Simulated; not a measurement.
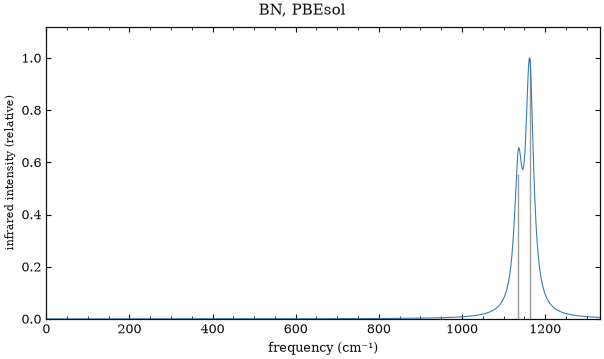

Computed with an electronic-structure code: infrared-active and silent optical phonons at the zone centre of an insulator with atoms at rest in the given cell, intensity summed over the level, zero macroscopic field, imaginary frequencies are negative, field response on a mesh refined by the program; PAW. Level: PBEsol, no spin polarisation.

- wave cutoff: 420 eV
- k mesh: 12×12×6
- occupations: fixed
- pressure: 35 GPa

Structure:
```cif
data_structure
_symmetry_space_group_name_H-M 'P 1'
_symmetry_Int_Tables_number 1
_cell_length_a 2.4746
_cell_length_b 2.4746
_cell_length_c 4.0965
_cell_angle_alpha 90.000
_cell_angle_beta 90.000
_cell_angle_gamma 120.000
_cell_volume 21.73
loop_
_atom_site_label
_atom_site_type_symbol
_atom_site_fract_x
_atom_site_fract_y
_atom_site_fract_z
_atom_site_occupancy
B1 B 0.66667 0.33333 0.99944 1
B2 B 0.33333 0.66667 0.49944 1
N1 N 0.66667 0.33333 0.62556 1
N2 N 0.33333 0.66667 0.12556 1
```

Infrared spectrum of the zone-centre phonons for BN, space group P6_3mc (No. 186). Lines are broadened by Lorentzians of 23 cm⁻¹ full width; the spectrum is scaled to its strongest line. These are zero-field (TO) frequencies; inactive modes don't show.

The strongest infrared line is at 1162.8 cm⁻¹, followed by 1135.6 (55 % of it).

Input file:
```
crystal:
  lattice:
    - [2.4746362855, 0.0, 0.0]
    - [-1.2373181427, 2.1430978883, 0.0]
    - [0.0, 0.0, 4.0964963808]
  atoms:
    - { symbol: B, position: [0.6666666667, 0.3333333333, 0.9994351503] }
    - { symbol: B, position: [0.3333333333, 0.6666666667, 0.4994351503] }
    - { symbol: "N", position: [0.6666666667, 0.3333333333, 0.6255648497] }
    - { symbol: "N", position: [0.3333333333, 0.6666666667, 0.1255648497] }
basis:
  ecutwfc: 420
kpoints:
  mp_grid: { grid: [12, 12, 6] }
hamiltonian:
  xc: pbesol
scf:
  occupations: { method: fixed }
output:
  eigenvalues: true
phonons:
  method: dfpt
  dielectric: true
  rigid_motions: translations
  eigenvectors: true
```

Command:
```bash
dft run input.yaml --threads 1 --pin off --max-ram 3072MiB --backend cpu --events-out ev --progress --plain --runs-dir out
```

A run of the PBEsol phonon calculation behind this needed 74 s (wall time) on one thread of Arm Neoverse V2, with a peak memory of 0.58 GiB. The host was shared, and the program was a development build.
